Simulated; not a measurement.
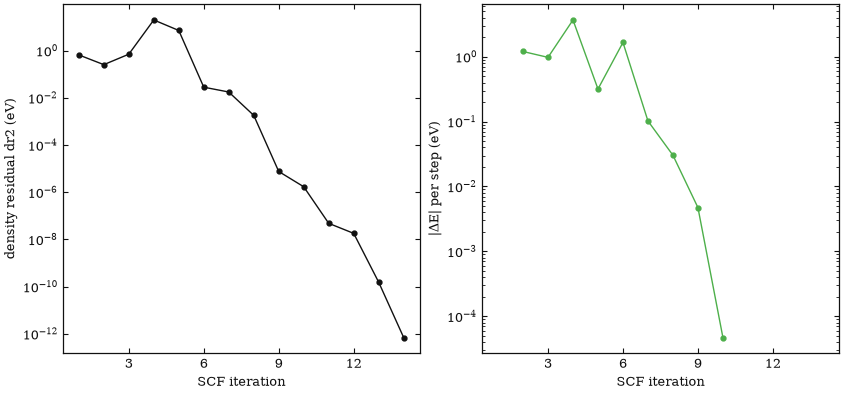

Figure. SCF iterations of a calculation: density residual dr2, step-to-step change of the Harris–Foulkes energy. AlCo (R-3m, 2 atoms in the cell); DFT PBE, scalar-relativistic, plane waves, PAW; cutoff 420 eV, 18×18×18 k-mesh, Gaussian smearing of 0.15 eV, collinear spins. Energy differences below 3 × 10⁻⁶ eV aren't drawn.

The run converged; it took 14 iterations. The residual falls unevenly and jumps up by a factor of two or more twice on the way down, most sharply at step 4 (by a factor of about 30). The residual starts near 0.7 and ends near 7 × 10⁻¹³ eV.

Timing: a run of the PBE single point behind this (2 atoms in its input) took 46 s of wall time on one thread of Arm Neoverse V2, with a peak memory of 0.57 GiB. The host was shared, and the program was a development build.
